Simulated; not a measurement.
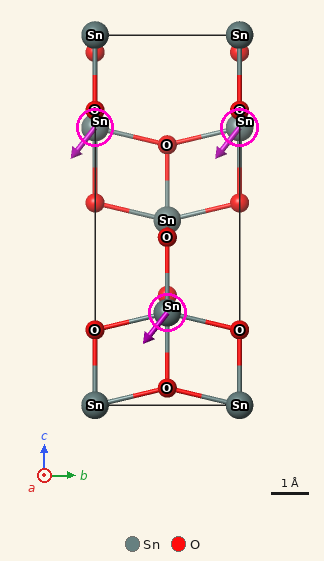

A scan of a crystal of SnO2 (I4_1/amd): Sn1 (one in each cell of 6 atoms) is moved towards the nearest copy of atom 2 (Sn) at 3.250 Å, all else fixed. The picture shows the reference cell. The purple arrows give the direction of positive displacement. The ringed atoms are those of the scanned coordinate. Style: ball-and-stick. Shown: the conventional cell (2 times the calculation's cell), along the a axis. Lengths and directions refer to the drawn axes.

These are results of DFT r2SCAN, scalar-relativistic, plane waves, PAW, not measurements. Settings: plane-wave cutoff 500 eV; k-point mesh 10 × 10 × 10; occupations gaussian; smearing width 0.05 eV; no spin polarisation. Energies (free energies at the smearing named) are counted from the cell as listed in its source, which wasn't relaxed.

```xyz
6
Lattice="-2.0001 2.0001 5.1237 2.0001 -2.0001 5.1237 2.0001 2.0001 -5.1237" Properties=species:S:1:pos:R:3 pbc="T T T"
Sn    0.0000    2.0001    2.5618
Sn    0.0000    0.0000    0.0000
O     2.0001    2.0001    3.0386
O     0.0000    2.0001    4.6469
O     0.0000    0.0000    2.0851
O     0.0000    2.0001    0.4767
```

> Predict the energy profile (the displacement: −0.1000, −0.0750, −0.0500, −0.0250, 0.0000, 0.0250, 0.0500, 0.0750, 0.0875, 0.1000 Å).

| displacement (Å) | energy change (meV/cell) |
| --- | --- |
| −0.1000 | 111.2 |
| −0.0750 | 63.1 |
| −0.0500 | 28.3 |
| −0.0250 | 7.2 |
| 0.0000 | 0.0 |
| 0.0250 | 7.3 |
| 0.0500 | 29.7 |
| 0.0750 | 67.8 |
| 0.0875 | 92.9 |
| 0.1000 | 122.2 |

The lowest computed point lies at the displacement 0.00 Å (0.0 meV/cell). A fit over the points gives a curvature at zero of about 23 eV/Å². The well is nearly symmetric. At the highest point the shortest interatomic distance is 1.98 Å, against 2.06 Å in the reference. The distortion takes the space group from I4_1/amd to Cm.

Time and hardware: 10 of the runs behind this (r2SCAN single point; inputs of 6 atoms) took 22 to 95 s of wall time each (median 82 s), on 2 threads of Arm Neoverse V1 or Arm Neoverse V2. Launch command: `dft run input.yaml --threads 2 --pin off --max-ram 5120MiB --backend cpu --events-out ev --progress --plain --runs-dir out`. The hosts were shared, and the program was a development build.
